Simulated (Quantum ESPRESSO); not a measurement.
# A series of single points on SnSe

System: SnSe (Fm-3m, 2 atoms in the cell).
Method: Kohn-Sham DFT of a periodic cell, r2SCAN, SG15 PBE 1.2, no spin polarisation (Quantum ESPRESSO 7.5).

The 7 runs differ only in the geometry, by an even scaling of the cell at fixed fractional positions. The structure derives from an entry of the Crystallography Open Database.

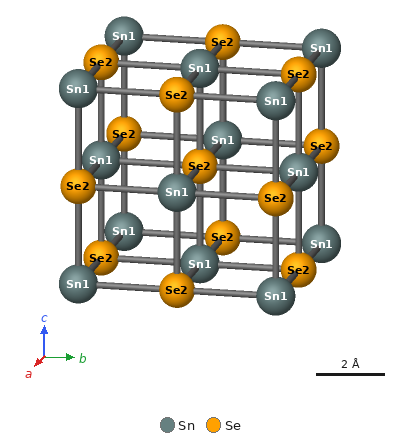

Figure 1. The structure of run 4 (ball-and-stick view of the cell 4 times as large as that of the calculation, set on its symmetry axes, seen slightly off an axis; atoms are numbered from 1 in the order of the input). An atom can appear more than once, as a periodic image.

## Input of run 4
```
&CONTROL
  calculation = 'scf'
  prefix = 'pwscf'
  outdir = './tmp'
  pseudo_dir = './pseudo'
  tstress = .true.
  disk_io = 'nowf'
/
&SYSTEM
  ibrav = 0
  nat = 2
  ntyp = 2
  ecutwfc = 70
  nbnd = 16
  input_dft = 'r2scan'
  occupations = 'smearing'
  smearing = 'fd'
  degauss = 0.00367493
  nosym = .true.
  nr1 = 48
  nr2 = 48
  nr3 = 48
/
&ELECTRONS
  conv_thr = 1d-08
  electron_maxstep = 120
  mixing_beta = 0.5
/
ATOMIC_SPECIES
Sn   118.7100 Sn_ONCV_PBE-1.2.upf
Se    78.9710 Se_ONCV_PBE-1.2.upf
CELL_PARAMETERS angstrom
   0.0000000000    3.0100000000    3.0100000000
   3.0100000000    0.0000000000    3.0100000000
   3.0100000000    3.0100000000    0.0000000000
ATOMIC_POSITIONS crystal
Sn     0.0000000000    0.0000000000    0.0000000000
Se     0.5000000000    0.5000000000    0.5000000000
K_POINTS automatic
6 6 6 0 0 0
```

Command:
```bash
OMP_NUM_THREADS=1 mpirun -n 2 pw.x -nk 2 -in pw.in > pw.out
```

Run 6 differs from it as follows:
```diff
-   0.0000000000    3.0100000000    3.0100000000
-   3.0100000000    0.0000000000    3.0100000000
-   3.0100000000    3.0100000000    0.0000000000
+   0.0000000000    3.0496098055    3.0496098055
+   3.0496098055    0.0000000000    3.0496098055
+   3.0496098055    3.0496098055    0.0000000000
```

## Results, with one run withheld

| run | volume per atom (Å³) | free energy per atom, from the lowest run given (meV) | pressure (GPa) | gap on the mesh (eV) |
| --- | --- | --- | --- | --- |
| 1 | 25.635 | 7.78 | 2.42 | 0.55 |
| 2 | 26.180 | 1.77 | 1.10 | 0.46 |
| 3 | 26.725 | 0.00 | −0.07 | 0.36 |
| 4 | 27.271 | 2.00 | −1.11 | 0.28 |
| 5 | 27.816 | 7.32 | −2.02 | 0.19 |
| 6 | 28.362 | ? | ? | ? |
| 7 | 28.907 | 26.36 | −3.53 | 0.04 |

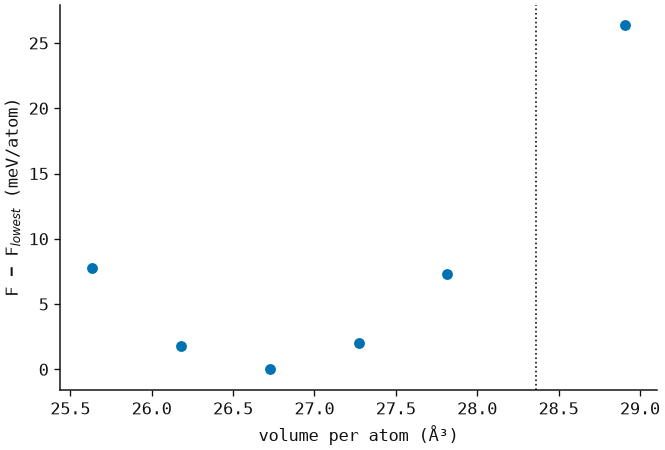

Figure 2. Free energy per atom of the runs given; the dotted line marks run 6.

Fit the runs given and predict run 6.

A cubic polynomial in V^(−2/3) (the Birch–Murnaghan form), fitted to the 6 runs given, misses them by at most 0.01 meV per atom. With x = V^(−2/3) − 0.11096 Å⁻², it reads F = 0.79308 − 1599.1 x + 8.0036e+05 x² + 4.2229e+06 x³ (meV per atom). At run 6 it gives 15.56 meV per atom, and the run itself gives 15.56. The slope of the fit gives a pressure −dF/dV of −2.81 GPa there, and the run prints −2.83 GPa. The fit has its minimum at 26.697 Å³ per atom, where V d²F/dV² gives 54.4 GPa: the bulk modulus at this level, since symmetry fixes the shape and the positions. The gap on the mesh goes, without turning, from 0.55 eV in run 1 to 0.04 eV in run 7; run 6 has 0.12 eV. These are gaps of this functional on this mesh, which can miss the band edges; they aren't the measured gap.

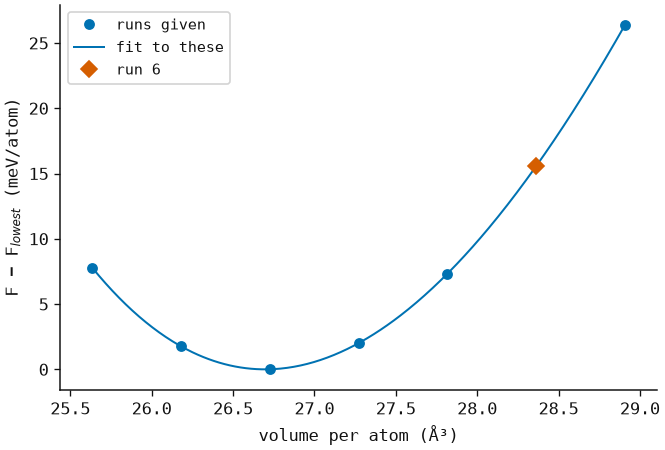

Figure 3. The fit and the withheld run.

## Some lines of the output (run 6)
```
[...]
     number of k points=   112  Fermi-Dirac smearing, width (Ry)=  0.0037
     total energy              =    -138.76673488 Ry
     total energy              =    -138.88789724 Ry
     total energy              =    -138.89305915 Ry
     total energy              =    -138.89586182 Ry
     total energy              =    -138.89591703 Ry
     total energy              =    -138.89592164 Ry
     total energy              =    -138.89592235 Ry
     total energy              =    -138.89592238 Ry
     the Fermi energy is     8.5190 ev
!    total energy              =    -138.89592238 Ry
     The total energy is F=E-TS. E is the sum of the following terms:
     Computing stress (Cartesian axis) and pressure
          total   stress  (Ry/bohr**3)                   (kbar)     P=      -28.26
```

Notes: Further notes kept with the run: potentials made for another functional. Points of doubt noted for this run: potentials made for another functional.

Time and hardware: 7 timed runs behind this (r2SCAN single point; inputs of 2 atoms) took 83 to 89 s of wall time each (median 87 s), on 2 MPI ranks of AMD EPYC 9R45 (Zen 5). The hosts were shared with other jobs, which can slow a run.
